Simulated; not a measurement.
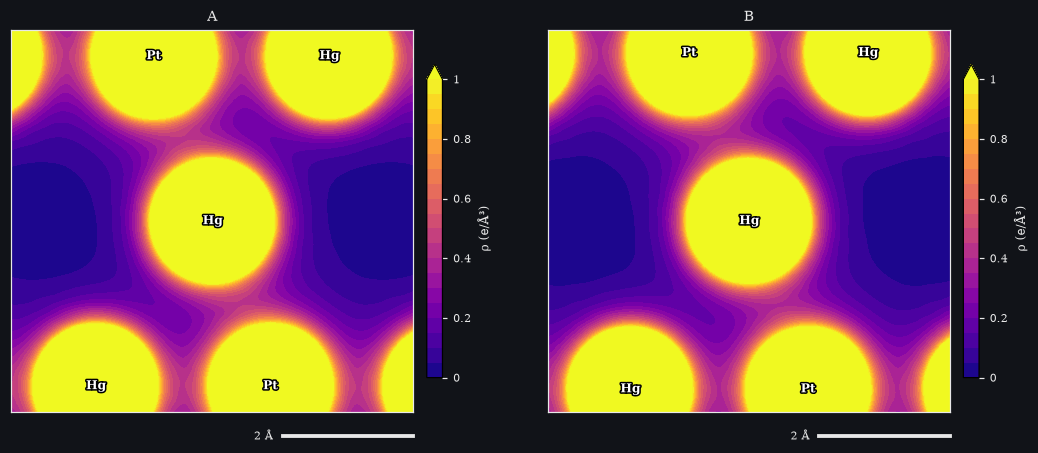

Hg4Pt. The valence electron density of two cells that differ in size, on the (010) plane of each (indices in the axes of the calculation cell), at one length scale and on one colour scale: B has 25.0 Å³ an atom and A 23.7.

All numbers below come from an electronic-structure code, DFT PBE, scalar-relativistic, plane waves, PAW.

In a PAW calculation such maps are meaningful between the atoms, not at the nuclei.

The larger cell:

```
Hg Pt
1.0
    -3.15171    3.15171    3.15171
     3.15171   -3.15171    3.15171
     3.15171    3.15171   -3.15171
Hg Pt
4 1
Direct
  0.50000 0.50000 0.50000
  0.50000 0.00000 0.00000
  0.00000 0.00000 0.50000
  0.00000 0.50000 0.00000
  0.00000 0.00000 0.00000
```

The smaller cell: a = 5.357 Å, b = 5.357 Å, c = 5.357 Å, α = 109.47°, β = 109.47°, γ = 109.47°.

What changes from the larger cell to the smaller?

From the larger cell to the smaller, the shortest Hg–Pt contact goes from 2.73 to 2.68 Å, and the density at its midpoint from 0.39 to 0.44 e/Å³; the pressure goes from 2.0 to 7 GPa.

Run times: two timed runs behind this (PBE single point; inputs of 5 atoms) needed 11 s of wall time each, on one thread of Arm Neoverse V2. Launch command: `dft run input.yaml --threads 1 --pin off --max-ram 2560MiB --backend cpu --events-out ev --progress --plain --runs-dir out`. The hosts were shared, and the program was a development build.
